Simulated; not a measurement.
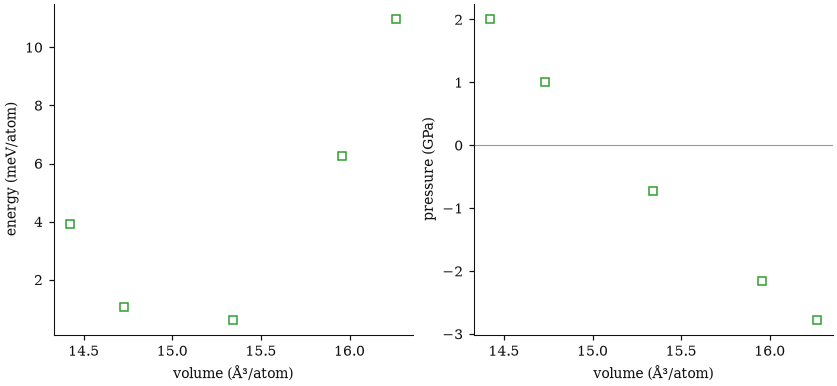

The picture above shows the energy and pressure against volume for Li₂S, space group Fm-3m (No. 225).

Structure:
```xyz
3
Lattice="0.0000 2.8445 2.8445 2.8445 0.0000 2.8445 2.8445 2.8445 0.0000" Properties=species:S:1:pos:R:3 pbc="T T T"
S     0.0000    0.0000    0.0000
Li    4.2668    4.2668    4.2668
Li    1.4223    1.4223    1.4223
```

Computed with an electronic-structure code: plane-wave DFT, no spin polarisation; energies at scaled volumes of the given cell, shape and fractions fixed, counted from the fit's minimum, third-order Birch-Murnaghan fit. Level: PBEsol.

k mesh 8×8×8; occupations Fermi–Dirac; smearing width 0.05 eV; potentials built-in PAW; wave cutoff 420 eV; density cutoff 1680 eV.

The points at volume 15.04 Å³/atom and 15.65 Å³/atom are left out of the plot. What values does the calculation give there?

```json
{"volume (Å³/atom)": "15.04", "energy (meV/atom)": "0.01", "pressure (GPa)": "0.09"}
{"volume (Å³/atom)": "15.65", "energy (meV/atom)": "2.76", "pressure (GPa)": "-1.48"}
```

Time and hardware: the PBEsol equation of state behind this (3 atoms in its input) took 4.9 s of wall time on 2 threads of Arm Neoverse V1. The host was shared, so the time is rough. The program was a development build.
